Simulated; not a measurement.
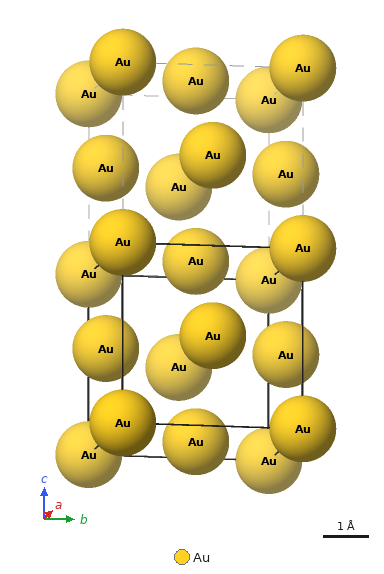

Spheres-only drawing of the structure, looking from a general direction. The solid frame is a single conventional unit cell within a 1×1×2 block. Cell: a = 4.158 Å, b = 4.158 Å, c = 4.158 Å, α = 90.00°, β = 90.00°, γ = 90.00°.

The element is gold. The atoms follow space group Fm-3m (No. 225); the Bravais lattice is face-centred cubic. This arrangement goes by the name face-centred cubic (Cu type). The cell holds four atoms. Each Au atom is coordinated by twelve Au in a cuboctahedral arrangement at about 2.9 Å.

The structure was taken from a structure as deposited in the Crystallography Open Database. Earlier steps of the study may have refined or changed the cell and positions. It was the input of a calculation with the program.

Timing: a run of the PBE single point behind this (2 atoms in its input) took 6.5 s of wall time on 4 threads of Intel Xeon at 2.5 GHz (Skylake/Cascade Lake), with a peak memory of 0.4 GiB. The host was shared, and the program was a development build.
